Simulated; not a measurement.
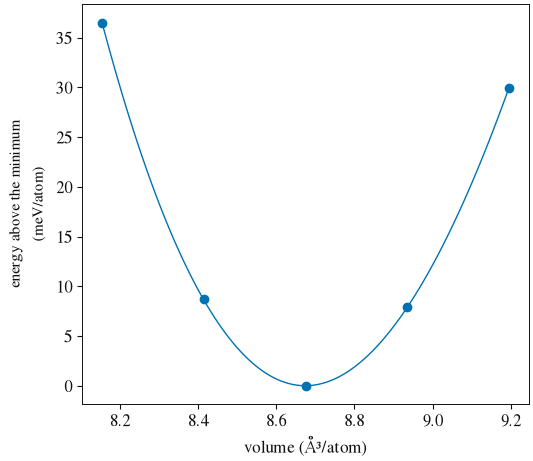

The figure shows the energy above the minimum against volume for B₂W, space group P6/mmm (No. 191).

Structure:
```yaml
crystal:
  lattice:
    - [3.00986, 0.00000, 0.00000]
    - [-1.50493, 2.60662, 0.00000]
    - [0.00000, 0.00000, 3.31703]
  atoms:
    - { symbol: B, position: [0.33333, 0.66667, 0.50000] }
    - { symbol: B, position: [0.66667, 0.33333, 0.50000] }
    - { symbol: W, position: [0.00000, 0.00000, 0.00000] }
```

Computed with an electronic-structure code: third-order Birch-Murnaghan fit to density functional energies at scaled volumes of the given relaxed cell, shape and atoms relaxed at each volume (as far as symmetry leaves them free); energies count from the fitted minimum; plane waves with PAW datasets, Γ-centred k mesh. Level: PBEsol, no spin polarisation.

- wave cutoff: 420 eV
- k mesh: 18×18×12
- occupations: Gaussian
- smearing width: 0.1 eV

From this curve and the settings, what does the calculation give for the pressure at the same points?

The pressure falls from 23.74 GPa at volume 8.154 Å³/atom to −17.44 GPa at 9.195 Å³/atom, and changes sign near 8.68 Å³/atom.

| volume (Å³/atom) | pressure (GPa) |
| --- | --- |
| 8.154 | 23.74 |
| 8.414 | 10.97 |
| 8.675 | 0.01 |
| 8.935 | −9.39 |
| 9.195 | −17.44 |

Wall-clock times with 3 atoms in the input, where recorded: PBEsol fixed-volume relaxation (4 runs), 24 to 26 s each on one thread of Arm Neoverse V1; PBEsol cell relaxation, 27 s on one thread of Arm Neoverse V2. This isn't a like-for-like benchmark. The hosts were shared, so the times are rough. The program was a development build.
